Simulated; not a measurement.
Cell and atoms:

Space group Fm-3m (No. 225). a = 4.412 Å, b = 4.412 Å, c = 4.412 Å, α = 90.00°, β = 90.00°, γ = 90.00°
```csv
atom,site,symmetry,x,y,z
Ti,4a,m-3m,0.0000,0.0000,0.0000
H,8c,-43m,0.2500,0.7500,0.7500
```

### Describe what this structure looks like.

The material is TiH2. The symmetry is that of Fm-3m (No. 225), on a face-centred cubic lattice. Type of structure: fluorite (CaF₂ type). Content of the cell: 4 Ti, 8 H (Z = 4). Ti is linked to eight H in a cubic arrangement at 1.91 Å. About every H there are four Ti in a tetrahedral arrangement at 1.91 Å. Not all metal-metal contacts are counted. The bonds build a three-dimensional framework.

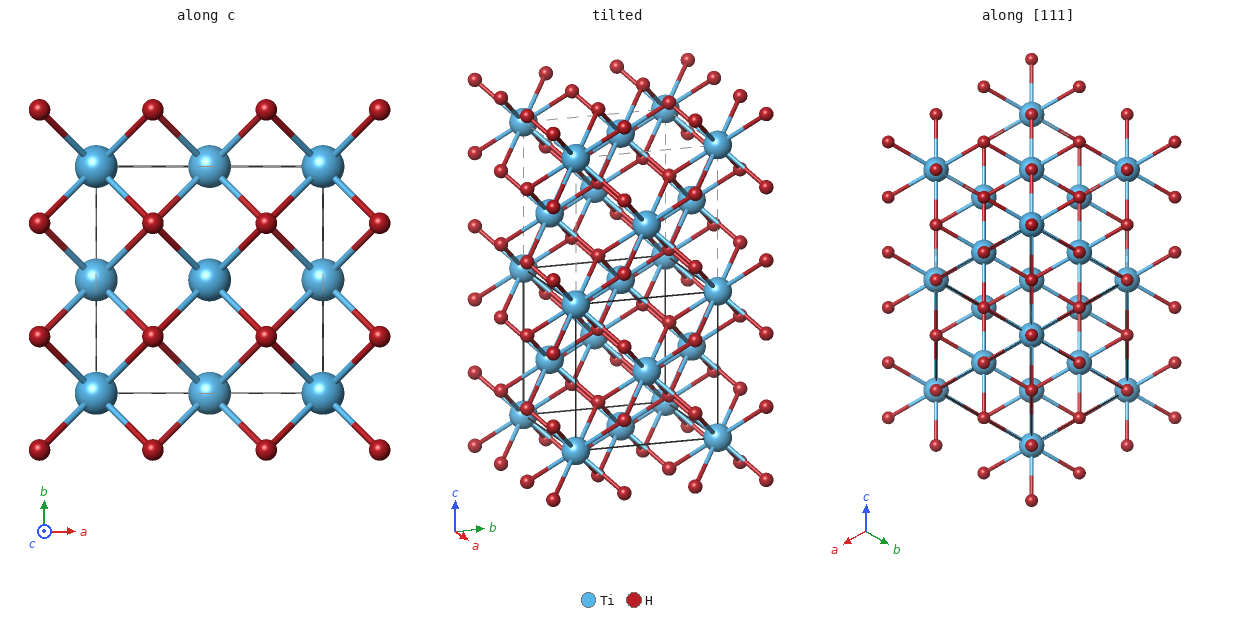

The crystal in a ball-and-stick representation, seen along the c axis, slightly off an axis and along [111]. A 1×1×2 array of cells is drawn; the conventional unit cell has the solid edges. Some atoms of the next cells are drawn as well.

The structure comes from a structure listed in the Materials Project. It was relaxed with the program, DFT PBE, scalar-relativistic, plane waves, PAW under a constraint or pressure on the cell, so some stress remains.

Time and hardware: the run behind this (3 atoms in its input) took 11 s on one thread (processor not recorded). The program was a development build.
